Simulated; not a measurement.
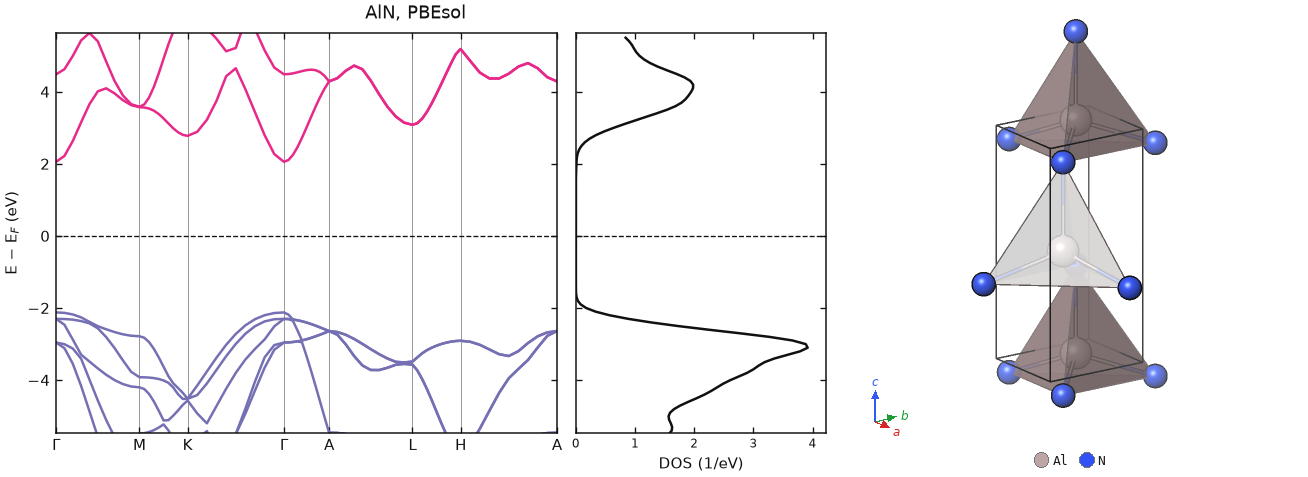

Band structure and density of states, beside the structure. Energies are counted from the Fermi level. The path runs straight from each named point to the next. The DOS curve is built from the levels of the k mesh with Gaussians 0.55 eV wide, which also blur the band edges; ripples of that width can come from the mesh.

System: wurtzite AlN, space group P6_3mc (No. 186), 4 atoms in the cell; a = 3.113 Å, c = 4.981 Å (hexagonal axes).

Method: PBEsol, all-electron LAPW, non-relativistic, no spin polarisation, no spin-orbit coupling, 10×10×6 k mesh.

> Read off the fundamental gap and say whether it is direct.

An insulator. The gap along this path is 4.18 eV and direct: both edges lie at Γ.

> What are the direct gaps at K, H and A?

The direct gaps are 7.29 eV at K, 8.09 eV at H and 6.93 eV at A.

LDA, GGA and most meta-GGA functionals understate gaps.

The PBEsol band structure behind this (4 atoms in its input) took 34 s on 2 threads of Intel Xeon at 2.5 GHz (Skylake/Cascade Lake), with a peak memory of 0.39 GiB. The host was shared, and the program was a development build.
